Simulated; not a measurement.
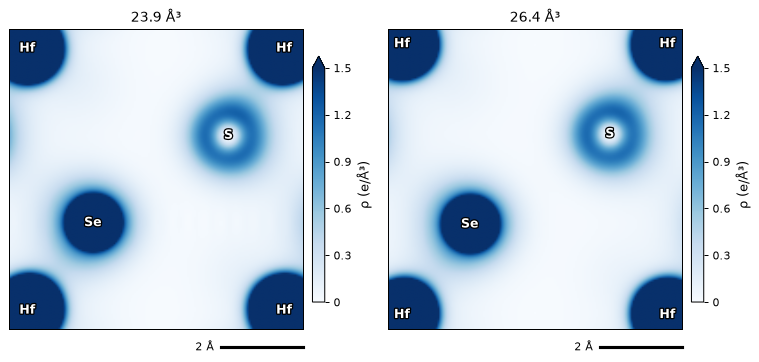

HfSeS. The valence pseudo-density of cells scaled evenly to different volumes (given per atom above each panel), on the (110) plane of each (indices in the axes of the cell below), at one length scale and on one colour scale.

A structure from a database of computed crystals, not necessarily the ambient phase.

Theory: Kohn-Sham DFT of a periodic cell, PBE, built-in PAW.

The density is the valence pseudo-density of a PAW calculation; it isn't the true density close to the nuclei.

The largest cell:

```
CELL_PARAMETERS angstrom
3.77465 0.00000 0.00000
-1.88732 3.26894 0.00000
0.00000 0.00000 6.40639
ATOMIC_POSITIONS crystal
Hf 0.00000 0.00000 0.98812
Se 0.33333 0.66667 0.24248
S 0.66667 0.33333 0.76939
```

| volume (Å³/atom) | Hf–S contact in the plane (Å) | ρ at its midpoint (e/Å³) | pressure (GPa) | gap on the mesh (eV) | 
| --- | --- | --- | --- | --- |
| 23.86 | 2.507 | 0.491 | 5.7 | 0.72 | 
| 24.36 | 2.524 | ? | ? | ? | 
| 26.35 | 2.591 | 0.430 | −2.8 | 0.89 | 

Q: Estimate the missing row, and compare with the calculation.

A: Over the known rows ln ρ falls by 1.58 per Å of Hf–S distance (the line through the two), which gives 0.478 e/Å³ at 2.524 Å; the calculation gives 0.477 e/Å³. For the pressure, a straight line in volume between the neighbouring rows gives 4.0 GPa; the calculation gives 3.7. For the gap on the mesh, a straight line in volume between the neighbouring rows gives 0.75 eV; the calculation gives 0.76.

Timing: 3 timed runs behind this (PBE single point; inputs of 3 atoms) took 2.8 to 2.9 s of wall time each, on 2 threads of Intel Xeon 6975P-C (Granite Rapids). Launch command: `dft run input.yaml --threads 2 --pin off --max-ram 5120MiB --backend cpu --events-out ev --progress --plain --runs-dir out`. The hosts were shared, so the times are rough. The program was a development build.
